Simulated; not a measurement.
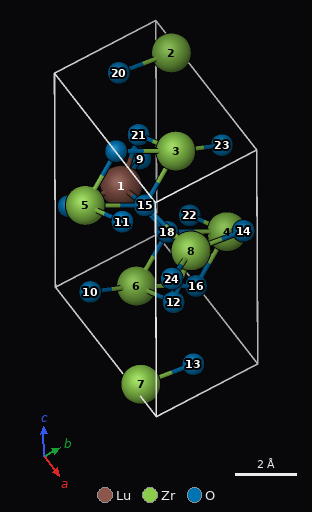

Starting structure of a defect cell of composition LuZr7O16. Style: ball-and-stick. Shown: the cell of the calculation, slightly off an axis.

Level of theory: DFT PBE, scalar-relativistic, plane waves, PAW.

Settings: plane-wave cutoff 420 eV; k-point mesh 2 × 2 × 2; occupations gaussian; smearing width 0.02 eV; mesh shifted by (0.5, 0.5, 0.5); collinear spin; atoms relaxed in a fixed cell; force threshold 0.03 eV/Å; at most 40 steps.

```xyz
24
Lattice="-4.2974 0.0000 -5.2918 5.1896 5.2421 -0.0120 5.1896 -5.2421 -0.0120" Properties=species:S:1:pos:R:3 pbc="T T T"
Lu    3.9458   -0.2296   -1.1226
Zr    9.1354   -0.2296   -1.1346
Zr    4.3919   -2.3915   -3.7745
Zr    4.3919    2.8506   -3.7745
Zr    1.6898   -2.8506   -1.5412
Zr    1.6898    2.3915   -1.5412
Zr   -3.0537    0.2296   -4.1811
Zr    2.1359    0.2296   -4.1931
O     5.6606    0.9103   -0.8083
O     0.4711    0.9103   -0.7963
O     0.9171   -3.5313   -3.4482
O     0.9171    1.7108   -3.4482
O    -1.4701    1.3459   -5.1686
O     3.7194    1.3459   -5.1805
O     2.8083   -1.2751   -2.7871
O     2.8083    3.9670   -2.7871
O     3.2734   -3.9670   -2.5287
O     3.2734    1.2751   -2.5287
O     2.3622   -1.3459   -0.1352
O     7.5518   -1.3459   -0.1472
O     5.1646   -1.7108   -1.8675
O     5.1646    3.5313   -1.8675
O     5.6106   -0.9103   -4.5194
O     0.4211   -0.9103   -4.5074
```

Question: Where does the relaxation end?

Answer: Over 5 accepted moves (6 points after the start) the energy falls by 0.425 eV per cell of the calculation. Largest force component: 1.4 eV/Å at the start, 0.012 eV/Å at the end. 1 step only repeated the SCF at the same geometry. The atom that moves furthest is O18 (0.097 Å roughly along [2 1 −1]). By element the largest moves are O 0.097 Å, Zr 0.055 Å, Lu 0.053 Å. The cell stays as it was. Among the contacts that change: Lu1–O21 2.058 → 2.169 Å, Lu1–O24 2.167 → 2.264 Å, Lu1–O19 2.175 → 2.266 Å, Lu1–O9 2.083 → 2.161 Å. Bond angles that change, for instance: Zr4–O24–Zr8 145.8° → 150.4°, Zr2–O14–Zr4 132.6° → 136.6°, Lu1–O19–Zr5 106.7° → 103.6°. Cost: 2.2 min on 8 threads of Arm Neoverse V1, with other jobs on the host, peak memory 1.6 GiB.

The end point in the same view:

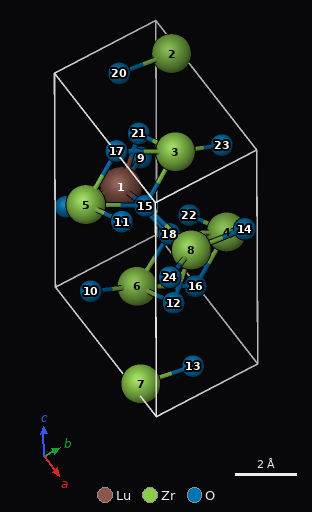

Limits of the set-up: the k-point mesh is coarse for a cell with partly filled bands; the periodic images lie only 6.8 Å apart, so the values are limited by the cell's size.
